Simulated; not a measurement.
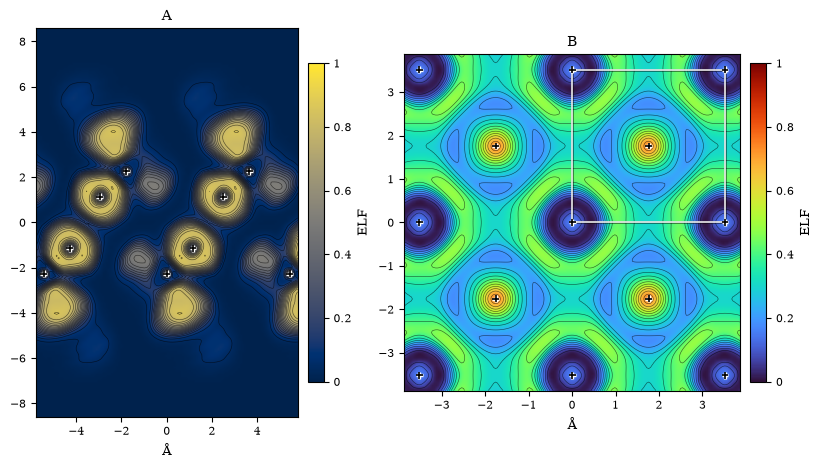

The electron localisation function of 2 systems, each on a plane through atoms (crosses mark nuclei in the plane).

Computed with DFT PBEsol, scalar-relativistic, plane waves, PAW.

System 1: Si7O12 (slab), the (100) plane of the calculation cell, a cut from vacuum to vacuum. 

```
CELL_PARAMETERS angstrom
4.94748 0.00000 0.00000
0.00000 5.44050 0.00000
0.00000 0.00000 23.56950
ATOMIC_POSITIONS crystal
Si 0.90532 0.43456 0.31405
O 0.15524 0.28053 0.34516
O 0.79672 0.62418 0.36423
O 0.56958 0.04836 0.39238
Si 0.27102 0.16463 0.40392
Si 0.77432 0.83107 0.41354
O 0.06930 0.94930 0.42570
O 0.28827 0.37789 0.45179
O 0.66728 0.71190 0.47232
Si 0.47818 0.50003 0.50000
O 0.66728 0.28817 0.52768
O 0.28827 0.62218 0.54821
O 0.06930 0.05077 0.57430
Si 0.77432 0.16900 0.58646
Si 0.27102 0.83544 0.59608
O 0.56958 0.95171 0.60762
O 0.79672 0.37589 0.63577
O 0.15524 0.71954 0.65484
Si 0.90532 0.56550 0.68595
```

System 2: AlNi3, the (100) plane of the conventional cell. Space group Pm-3m; a cell that goes back to a database of computed crystals (as listed there, or changed since), not necessarily the ambient phase; spin-polarised.

```
Al Ni
1.0
     3.51909    0.00000    0.00000
     0.00000    3.51909    0.00000
     0.00000    0.00000    3.51909
Al Ni
1 3
Direct
  0.00000 0.00000 0.00000
  0.00000 0.50000 0.50000
  0.50000 0.00000 0.50000
  0.50000 0.50000 0.00000
```

Match each panel to its system.

Answer. Panel A is system 1, Si7O12: the plane holds Si and O. Si–O (1.62 Å): the ELF peaks at about 0.85 between the atoms (a polar covalent bond). Panel B is system 2, AlNi3: the plane holds Al and Ni. Al–Ni (2.49 Å): the ELF is about 0.35 at the midpoint.

Wall times: PBEsol single point (4 atoms), 16 s on 2 threads of Intel Xeon Platinum 8259CL (Skylake/Cascade Lake); PBEsol relaxation (19 atoms), 6 min on 2 threads of Intel Xeon Platinum 8488C (Sapphire Rapids). Launch command: `dft run input.yaml --threads 2 --pin off --max-ram 5120MiB --backend cpu --events-out ev --progress --plain --runs-dir out`. This isn't a like-for-like benchmark. The hosts were shared, and the program was a development build.
